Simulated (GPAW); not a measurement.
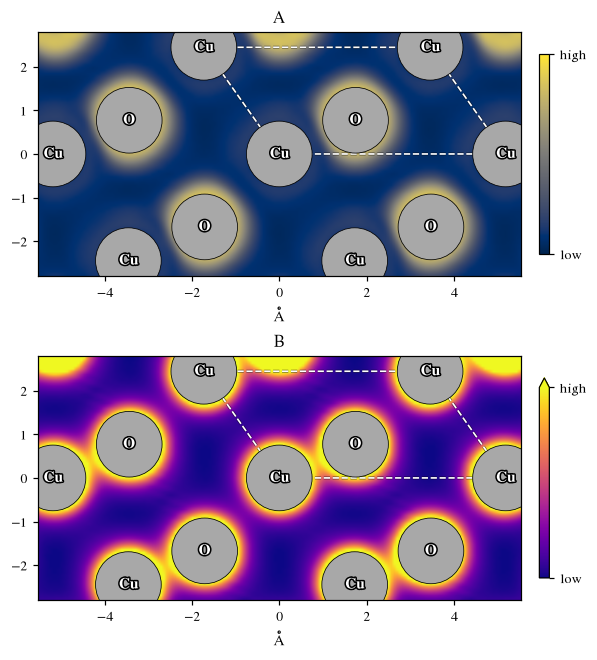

CuO: 2 fields on the (010) plane of the conventional cell, with unlabelled colour scales. Grey discs cover the atomic cores.

Space group Cm (the symbol depends on the tolerance); a cell that goes back to a database of computed crystals (as listed there, or changed since), not necessarily the ambient phase; not relaxed (largest force 1.1 eV/Å); computed pressure about 21 GPa in this cell.

The calculation used Kohn-Sham DFT of a periodic cell, PBE, GPAW PAW data sets (gpaw-data 1.2.1) in GPAW.

The panels show electron localisation function and valence pseudo-density in some order. Assign them.

Answer. Panel A: electron localisation function. Panel B: valence pseudo-density. From the grid: Cu–O (1.91 Å): the density is about 0.7 e/Å³ at the midpoint; the ELF peaks at about 0.85 in the valence shell of O, 0.6 Å from its nucleus, and is about 0.20 at the midpoint; no localised pair shows between them.

The PBE single point behind this (2 atoms in its input) took 2.8 min on one thread of AMD EPYC 7R13 (Zen 3). The host was shared with other jobs, which can slow a run.
